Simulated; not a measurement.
**CoO: single-point calculation (part 3 of 3)**

CoO (R3m, 4 atoms in the cell); DFT PBE, scalar-relativistic, plane waves, PAW, spin-polarised; cutoff 420 eV, 12×12×12 k-mesh, Gaussian smearing of 0.01 eV, collinear spins. The structure derives from a Materials Project entry. It belongs to a series of runs on one base structure; here: small parallel starting moments.

## Output, continued
```
--- Forces (eV/Å), atoms counted from 1 ---
  atom   1  Co     0.00000000    -0.00000000    -0.20466819
  atom   2  Co     0.00000000    -0.00000000     0.66997122
  atom   3  O      0.00000000     0.00000000     0.14509951
  atom   4  O      0.00000000     0.00000000    -0.61040620
  max |Σ_I F_I| component: 3.65e-6 eV/Å
--- Stress (GPa, compression-positive) ---
       -8.204237       0.000000       0.000000
        0.000000      -8.204237      -0.000000
        0.000000      -0.000000      -5.926241
  P = ⅓ Tr σ = -7.4449 GPa (-74.449 kbar)
--- Band table (eV; the first three rows and the last of 378) ---
  k-point 0 ↑: bands = ["-85.3976", "-83.8834", "-48.7567", "-48.6428", "-48.6428", "-47.2808", "-47.2808", "-47.0230", "-9.0795", "-8.3828", "4.1203", "5.0386", "5.0386", "5.1003", "5.4826", "5.4826", "9.0242", "9.0242", "9.3138", "9.7955", "9.7955", "10.8133", "10.8133", "11.2924", "11.9489", "11.9489", "12.3891", "16.8630", "18.4469"]
  k-point 1 ↑: bands = ["-85.3974", "-83.8833", "-48.7566", "-48.6438", "-48.6430", "-47.2819", "-47.2811", "-47.0228", "-9.0438", "-8.3687", "4.1843", "4.9394", "5.0623", "5.1207", "5.4217", "5.5037", "8.9920", "9.0127", "9.2587", "9.7756", "9.7942", "10.6726", "10.8050", "11.4301", "11.8960", "12.0190", "12.3581", "17.1169", "18.4714"]
  k-point 2 ↑: bands = ["-85.3973", "-83.8831", "-48.7563", "-48.6466", "-48.6437", "-47.2849", "-47.2818", "-47.0225", "-8.9440", "-8.3312", "4.3592", "4.6972", "5.1284", "5.1773", "5.2684", "5.5575", "8.8395", "8.9846", "9.1546", "9.7390", "9.7973", "10.4194", "10.7664", "11.3501", "11.7442", "12.2080", "12.6224", "17.7490", "18.5736"]
  k-point 188 ↓: bands = ["-83.7529", "-82.7587", "-47.4254", "-46.8886", "-46.8886", "-46.1916", "-46.0579", "-46.0579", "-8.6881", "-8.3335", "4.5226", "4.8368", "5.6697", "5.6697", "6.1114", "6.1114", "10.0306", "10.0306", "10.3319", "10.3319", "10.8135", "12.1555", "12.4130", "12.4130", "13.2119", "13.2119", "13.9693", "14.1957", "21.8136"]
--- Löwdin populations: 4 sites ---
  site symbol       q [e]    m [muB]
     0     Co     15.9641     2.1701
     1     Co     16.0721     0.0720
     2      O      6.8610     0.2329
     3      O      6.7897     0.1521
  spilling = 0.006808 (of n_electrons = 46.000000)
```

## File populations.tsv
```
# site	symbol	l	j	q_up	q_dn
# orbitals = lowdin
# n_electrons = 46.000000
# spilling = 0.006808
0	Co	0_3S	-	0.996281	0.996476
0	Co	0_4S	-	0.233554	0.226185
0	Co	1_3P	-	2.998909	2.997964
0	Co	2_3D	-	4.838340	2.676348
1	Co	0_3S	-	0.996489	0.996347
1	Co	0_4S	-	0.220360	0.225204
1	Co	1_3P	-	2.998459	2.998247
1	Co	2_3D	-	3.856711	3.780267
2	O	0_2S	-	0.920574	0.896881
2	O	1_2P	-	2.626356	2.417181
3	O	0_2S	-	0.921714	0.903973
3	O	1_2P	-	2.549203	2.414816
```

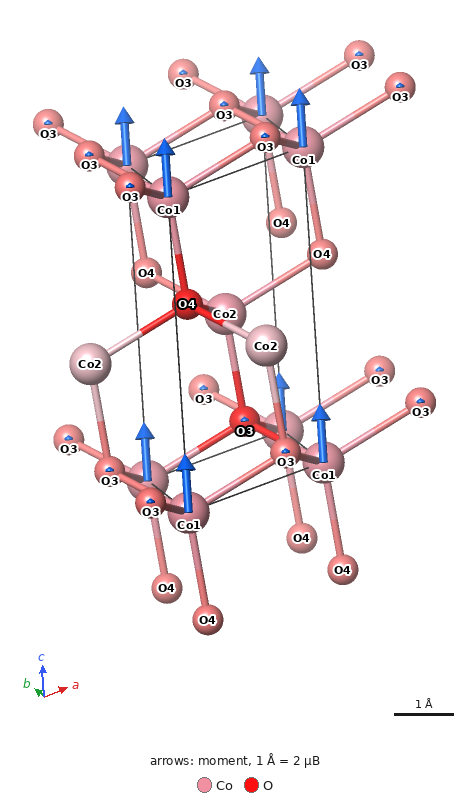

Magnetic moments of the sites as blue arrows (ball-and-stick view of the reduced cell, seen slightly off an axis; neighbours outside the cell are drawn fainter; atoms are numbered from 1 in the order of the input); small moments hardly show. The run is collinear, so the axis drawn is arbitrary. Site moments: Co1 (2.05 μB); O3 (0.16 μB); Co2 (0.11 μB); O4 (0.09 μB). They are counted near the atoms and needn't add up to the moment of the cell.

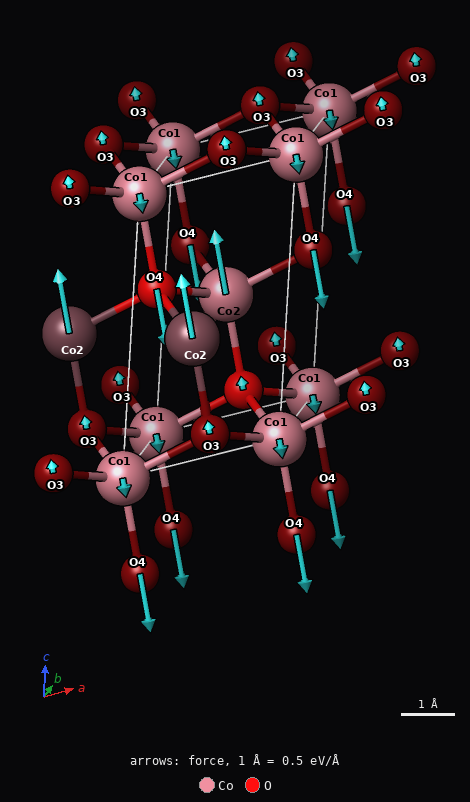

Forces on the atoms as teal arrows (ball-and-stick view of the reduced cell, seen slightly off an axis; neighbours outside the cell are drawn fainter; atoms are numbered from 1 in the order of the input). The largest act on Co2 (0.67 eV/Å); O4 (0.61 eV/Å); Co1 (0.20 eV/Å). The geometry is not a stationary point of this energy.

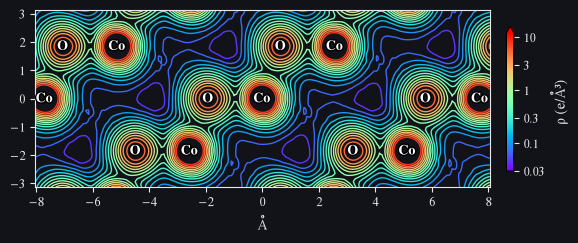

Valence charge density (pseudo) on the (110) plane of the conventional cell. Co–O (1.91 Å): ρ at the midpoint is about 0.73 e/Å³. Co–O (1.96 Å): ρ is about 0.64 e/Å³ halfway. Away from the nuclei the density in this plane falls to 0.03 e/Å³ at its lowest. The fields are those of the smooth PAW valence density.

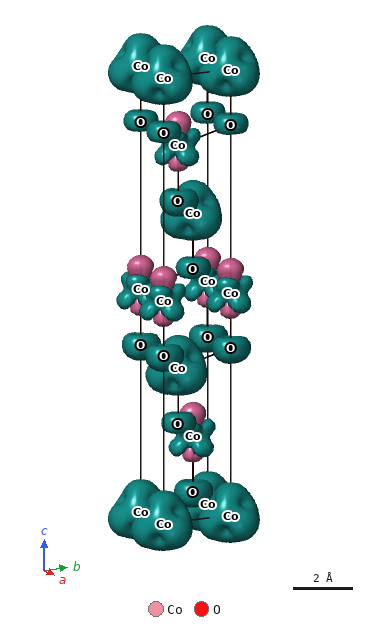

Isosurfaces of the magnetisation density (up minus down) at +0.05 (teal) and −0.05 e/Å³ (pink), seen slightly off an axis. Sticks mark near contacts. The outline is the cell set on symmetry axes. The cell of the calculation (4 atoms) carries 2.6 μB net.

The run was set up as follows.

## Input file
```yaml
crystal:
  lattice:
    - [1.6022198417, 0.9250420569, 5.1329417806]
    - [-1.6022198417, 0.9250420569, 5.1329417806]
    - [0.0, -1.8500841138, 5.1329417806]
  atoms:
    - { symbol: Co, position: [0.99948773, 0.99948773, 0.99948773], spin: 0.5 }
    - { symbol: Co, position: [0.49949059, 0.49949059, 0.49949059], spin: 0.5 }
    - { symbol: O, position: [0.37549553, 0.37549553, 0.37549553] }
    - { symbol: O, position: [0.8755255, 0.8755255, 0.8755255] }
basis:
  ecutwfc: 420
kpoints:
  mp_grid: { grid: [12, 12, 12] }
hamiltonian:
  xc: pbe
scf:
  occupations: { method: gaussian, width: 0.01 }
  lower_state_search: "off"
output:
  forces: true
  stress: true
  eigenvalues: true
  populations: true
  write_density: true
  write_potential: true
  elf: true
  volumetric_format: npy
magnetization:
  spin_polarized: true
```

Launched with:
```bash
dft run input.yaml --threads 1 --pin off --max-ram 2560MiB --backend cpu --events-out ev --progress --plain --runs-dir out
```

## Key numbers

```json
{"quantity": "outcome", "value": "converged"}
{"quantity": "space group (tolerance 0.01 Å)", "value": "R3m (160)"}
{"quantity": "electrons treated", "value": "46"}
{"quantity": "free energy", "value": "−11384.5304 eV"}
{"quantity": "Fermi energy", "value": "11.223 eV"}
{"quantity": "gap on the k-point mesh", "value": "none (metallic)"}
{"quantity": "net moment of the cell", "value": "2.62 μB"}
{"quantity": "integrated absolute moment", "value": "3.12 μB"}
{"quantity": "pressure", "value": "−7.44 GPa"}
{"quantity": "largest force (length of the vector)", "value": "0.670 eV/Å"}
{"quantity": "hardware", "value": "1 thread of Intel Xeon @ 2.50GHz (Skylake/Cascade Lake), 32 GiB of memory available, shared host"}
{"quantity": "wall time", "value": "3.2 min"}
{"quantity": "peak memory", "value": "0.7 GiB"}
```

The electronic state found may not be the lowest one. The program warns: a screening estimate came out negative during mixing. The cell is under a tension of 7.4 GPa at this level, so it is not at its volume of zero pressure.
